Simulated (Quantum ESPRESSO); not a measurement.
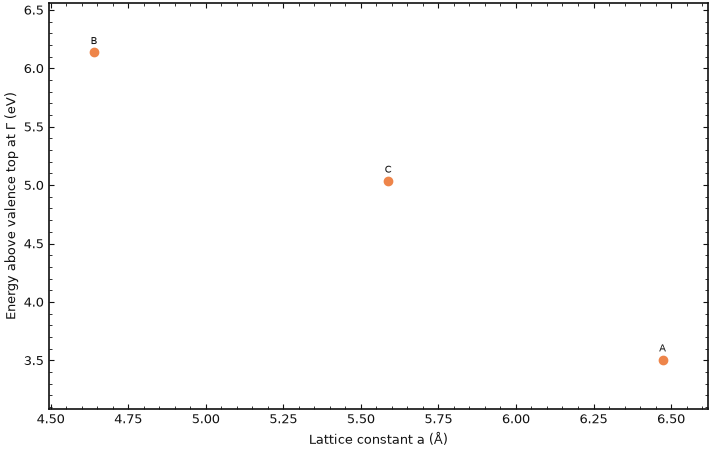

Lowest conduction level at Γ, counted from the valence-band top at Γ, for three rocksalt crystals against the lattice constant, each in its database cell. All by Quantum ESPRESSO with PBEsol, without spin-orbit coupling, no moments; potentials: GBRV 1.5 PBEsol.

### Which letter is which compound? They are NaI, NaF and NaCl.

A is NaI; B is NaF; C is NaCl.

### How does the value at Γ change from F to I?

NaF 6.14, NaCl 5.03 and NaI 3.50 eV: it falls at each step to the heavier element.

| compound | a (Å) | k mesh | Γ (eV) |
| --- | --- | --- | --- |
| NaF | 4.640 | 10×10×10 | 6.14 |
| NaCl | 5.588 | 8×8×8 | 5.03 |
| NaI | 6.473 | 7×7×7 | 3.50 |

LDA, GGA and most meta-GGA functionals understate gaps. NaCl: the cell is a database's computed one. NaI: spin-orbit coupling is left out, which matters for I. The cells are as the databases list them, so they lie at different pressures for this functional.

Cost: 3 timed runs behind this (PBEsol single point; inputs of 2 atoms) took 9.2 to 12 s of wall time each, on 2 MPI ranks of Arm Neoverse V2 or Intel Xeon Platinum 8259CL (Skylake/Cascade Lake). The hosts were shared, so the times are rough. The version of Quantum ESPRESSO was 7.5.
